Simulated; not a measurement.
**NbRu: 5 runs along one coordinate**

System: NbRu (C2/m, 2 atoms in the cell).
Method: Kohn-Sham DFT of a periodic cell, LDA, built-in PAW, no spin polarisation.

The 5 runs differ only in the geometry, by an even scaling of the cell at fixed fractional positions. The structure derives from a Materials Project entry.

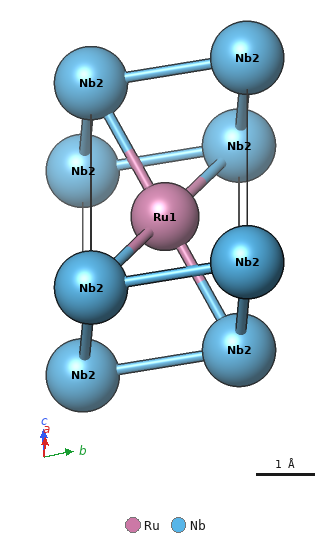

Figure 1. The structure of run 3 (ball-and-stick view of the cell of the calculation, seen at an oblique angle; atoms are numbered from 1 in the order of the input).

## Input of run 3
```yaml
crystal:
  lattice:
    - [2.3133023565, -1.6261372528, 0.0]
    - [2.3133023565, 1.6261372528, 0.0]
    - [-0.0143893409, 0.0, 4.2086493379]
  atoms:
    - { symbol: Ru, position: [0.5, 0.5, 0.5] }
    - { symbol: Nb, position: [0.0, 0.0, 0.0] }
hamiltonian:
  xc: lda
  pseudopotentials: { kind: paw }
kpoints:
  mp_grid: { grid: [10, 10, 6] }
scf:
  occupations: { method: fermi_dirac, width: 0.05 }
output:
  forces: true
  stress: true
  eigenvalues: true
```

Command:
```bash
dft run input.yaml --threads 2 --pin off --max-ram 5632MiB --backend cpu --events-out ev --progress --plain --runs-dir out
```

Lattice vectors (Å) and fractional positions of run 3:
```
   2.313302   -1.626137    0.000000
   2.313302    1.626137    0.000000
  -0.014389    0.000000    4.208649
Ru  0.500000  0.500000  0.500000
Nb  0.000000  0.000000  0.000000
```

Run 4 differs from it as follows:
```diff
-    - [2.3133023565, -1.6261372528, 0.0]
-    - [2.3133023565, 1.6261372528, 0.0]
-    - [-0.0143893409, 0.0, 4.2086493379]
+    - [2.328933252, -1.637125, 0.0]
+    - [2.328933252, 1.637125, 0.0]
+    - [-0.0144865691, 0.0, 4.2370870204]
```

## Results, with one run withheld

```tsv
run	volume per atom (Å³)	free energy per atom, from the lowest run given (meV)	pressure (GPa)
1	15.186	0.00	−0.71
2	15.509	6.79	−5.92
3	15.832	23.52	−10.58
4	16.155	?	?
5	16.801	123.25	−21.74
```

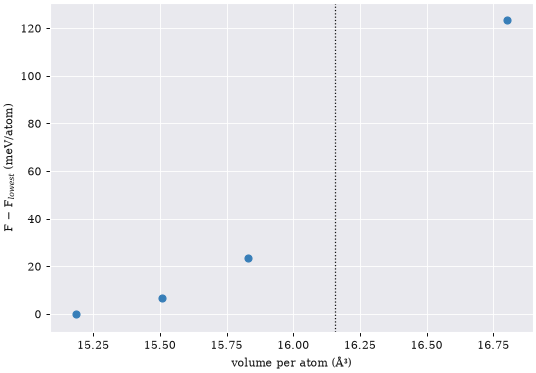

Figure 2. Free energy per atom of the runs given; the dotted line marks run 4.

What should run 4 give?

A quadratic polynomial in V^(−2/3) (the Birch–Murnaghan form), fitted to the 4 runs given, misses them by at most 0.03 meV per atom. With x = V^(−2/3) − 0.15873 Å⁻², it reads F = 22.258 − 9597.4 x + 1.029e+06 x² (meV per atom). At run 4 it gives 49.05 meV per atom, and the run itself gives 49.13. The slope of the fit gives a pressure −dF/dV of −14.72 GPa there, and the run prints −14.74 GPa. The fit has no minimum inside this range.

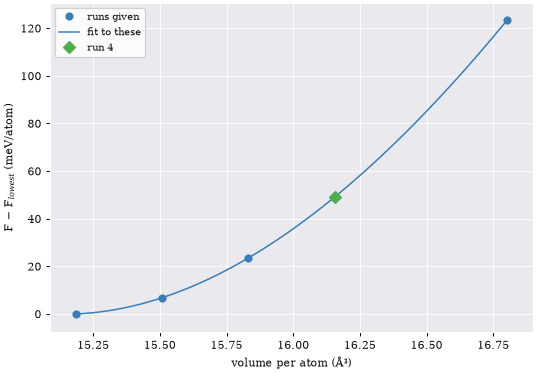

Figure 3. The fit and the withheld run.

## Output, shortened to warnings, some set-up lines, iterations and results (run 4)
```
Basis set: ecut = 420 eV, 625 PW (Γ)
Symmetry: 4 space group operations
k-points: 172 of 600
Initial density: superposition of atomic densities (neutral atoms: chi_scale 0, normalization atom), corrected by the library's trained network
[...]
SCF iter   1: F=—  HF=-10200.909591 eV  |F-HF|=—  |Δ(HF+E_count)|=         —  Δρ=1.17e-2  dr2=5.13e-2  ethr=1.77e-3  ⟨swp⟩=5.2  Hψ=13726  notcnv=0
SCF iter   2: F=—  HF=-10200.907014 eV  |F-HF|=—  |Δ(HF+E_count)|=   2.58e-3  Δρ=7.31e-3  dr2=2.94e-2  ethr=1.77e-4  ⟨swp⟩=1.2  Hψ=4700  notcnv=0
SCF iter   3: F=—  HF=-10200.903986 eV  |F-HF|=—  |Δ(HF+E_count)|=   3.03e-3  Δρ=1.29e-3  dr2=5.34e-4  ethr=1.01e-4  ⟨swp⟩=1.1  Hψ=3273  notcnv=0
SCF iter   4: F=—  HF=-10200.903942 eV  |F-HF|=—  |Δ(HF+E_count)|=   4.33e-5  Δρ=4.19e-4  dr2=2.81e-5  ethr=1.84e-6  ⟨swp⟩=2.1  Hψ=5472  notcnv=0
SCF iter   5: F=—  HF=-10200.903936 eV  |F-HF|=—  |Δ(HF+E_count)|=   6.52e-6  Δρ=5.88e-5  dr2=8.35e-7  ethr=9.68e-8  ⟨swp⟩=2.0  Hψ=5405  notcnv=0
SCF iter   6: F=-10200.903936 eV  HF=-10200.903936 eV  |F-HF|=6.02e-8  |Δ(HF+E_count)|=   1.48e-7  Δρ=1.84e-5  dr2=8.38e-8  ethr=3.45e-10  ⟨swp⟩=5.7  Hψ=14632  notcnv=0
SCF 1 converged in 6 iterations: F = -10200.903936 eV  dr2 = 8.38e-8
SCF converged after 6 iterations
Free energy (F): -10200.903936 eV
Harris-Foulkes:  -10200.903936 eV  (|F-HF|=6.02e-8)
Internal energy: -10200.885021 eV  (E = F + TS)
E sigma→0 (E₀):  -10200.894478 eV
Entropy (-TS):   -0.018915 eV (-9.457 meV/atom)
Fermi energy:    19.660925 eV
--- Per-component energies (eV) ---
  E_band       = -160.413407
  E_kinetic    = 908.467660
  E_local      = -2124.454624  (includes V_loc(G=0)·N_el)
  E_nonlocal   = 472.710987
  E_hartree    = 684.790340
  E_xc         = -363.322174
  E_vxc        = -450.678137  (∫ρ·V_xc dr)
  E_paw        = -6306.539327  (= ΣΔE_a)
  E_vpaw       = -336.038588  (= ΣTr[D̂ρ^β])
  E_aug_tail   = -0.000221  (compensation charges beyond the density's cutoff)
  E_ewald      = -3473.535041
  E_core_change = 0.997379  (= ΣΔE_core)
  E_smearing   = -0.018915  (= −TS)
  E_closure    = 0.000000  (closes the sum)
  Σ components = -10200.903936   (vs F -10200.903936, Δ=0.00e0)
--- Forces (eV/Å), atoms counted from 1 ---
  atom   1  Ru     0.00000000     0.00000000     0.00000000
  atom   2  Nb    -0.00000000     0.00000000     0.00000000
  max |Σ_I F_I| component: 2.52e-29 eV/Å
--- Stress (GPa, compression-positive) ---
      -14.676070       0.000000       0.212157
        0.000000     -14.230816      -0.000000
        0.212157      -0.000000     -15.312088
  P = ⅓ Tr σ = -14.7397 GPa (-147.397 kbar)
```

Time and hardware: 5 timed runs behind this (LDA single point; inputs of 2 atoms) took 2.1 to 2.7 s of wall time each (median 2.4 s), on 2 threads of AMD EPYC 7R13 (Zen 3). The hosts were shared, and the program was a development build.
